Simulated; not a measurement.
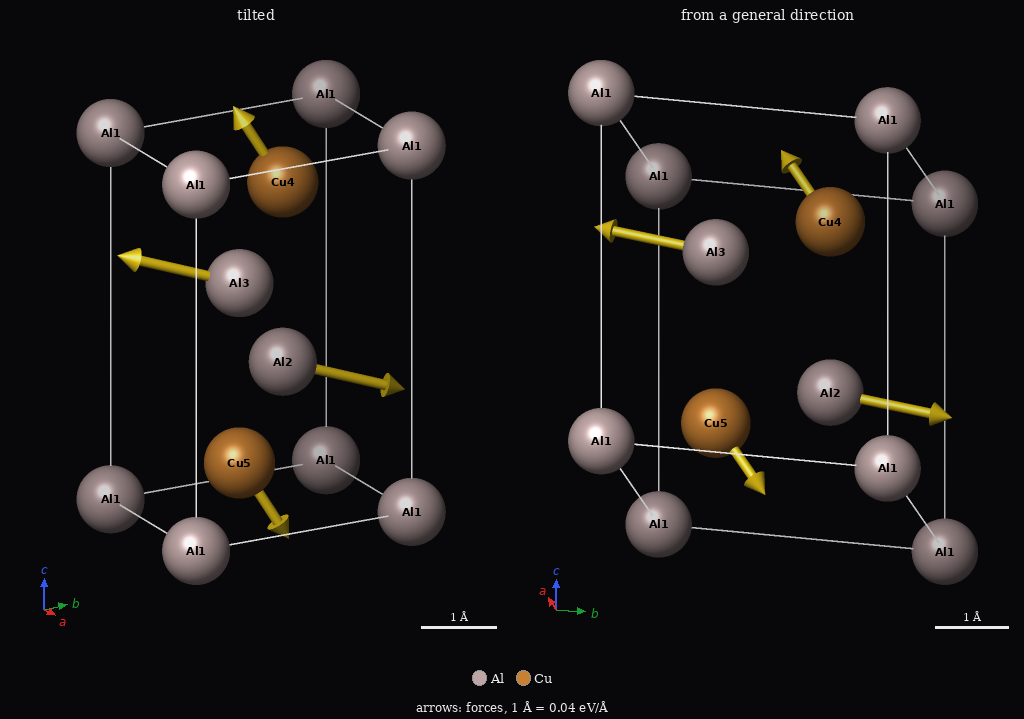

We look at a spheres-only model of the crystal slightly off an axis and from a general direction. The simulation cell is drawn as a box. The arrows are the computed forces on the atoms.

System: Al3Cu2. Level of theory and settings: DFT PBEsol, scalar-relativistic, plane waves, PAW, plane-wave cutoff 420 eV, a 12×12×10 grid in reciprocal space, Gaussian smearing of 0.15 eV, no spin polarisation.

Judging by the arrows, is the geometry relaxed?

No. The atoms still feel forces of up to about 0.054 eV/Å, above a usual threshold of 0.01 to 0.03 eV/Å.

Which atom is pushed hardest?

Al2 and Al3, about 0.054 eV/Å.

Origin of the cell: a structure listed in the Materials Project. The cell was then strained or its atoms displaced on purpose. An electronic-structure calculation with the program was run on it.

Cost: the PBEsol single point behind this (5 atoms in its input) took 16 s (wall time) on one thread of AMD EPYC 9R45 (Zen 5), with a peak memory of 0.85 GiB. The host was shared, and the program was a development build.
